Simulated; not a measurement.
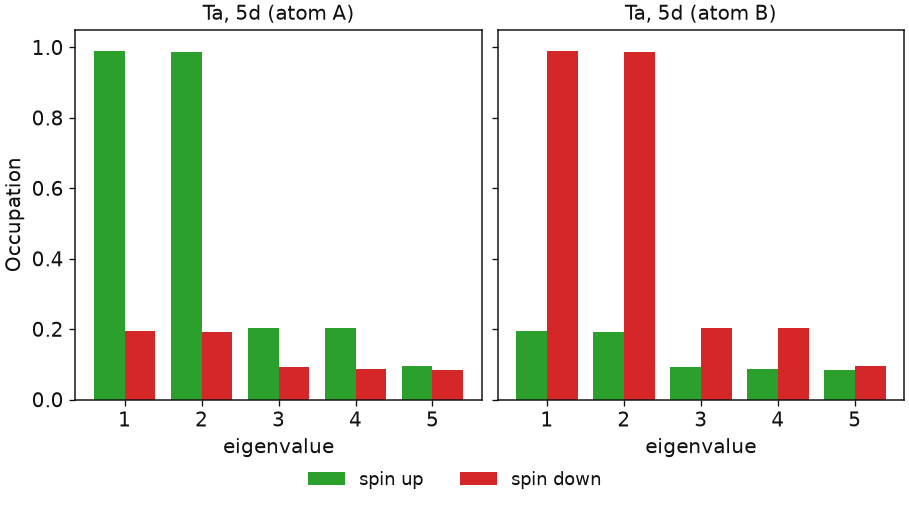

Eigenvalues of the local occupation matrix of the d shell, one panel for each unlike atom (Löwdin-orthogonalised atomic projectors).

Structure: TaF₃, space group Pm-3m (No. 221), 8 atoms in the cell, TaF3 type.

Method: DFT PBE+U, scalar-relativistic, plane waves, PAW, Ueff = 8 eV on Ta atom 1 d; Ueff = 8 eV on Ta atom 5 d, spin-polarised, 5×5×3 k mesh, 420 eV cutoff, Gaussian smearing of 0.05 eV.

What configuration do these occupations show?

Answer. Counting eigenvalues over 0.6 as filled, Ta (atom A) has 2 filled d states (d²), 2 up and 0 down; the eigenvalues sum to 3.1; Ta (atom B) has 2 filled d states (d²), 0 up and 2 down; the eigenvalues sum to 3.1. The small eigenvalues come from mixing with neighbours' orbitals.

Start of the run: natural orbitals of the symmetric run, filled by rank. Such runs often end in metastable states, so this need not be the lowest one. The occupations of the open shells lower the symmetry of the state. The cell is at 42 GPa in this functional. Spin-orbit coupling is left out, which matters for Ta.

Run time: the run behind this (8 atoms in its input) took 5.3 s (wall time) on 4 threads of Arm Neoverse V1, with a peak memory of 0.56 GiB. The command was `dft run input.yaml --threads 4 --pin off --max-ram 6144MiB --backend cpu --events-out ev --progress --plain --runs-dir out`. The host was shared, so the time is rough. The program was a development build.
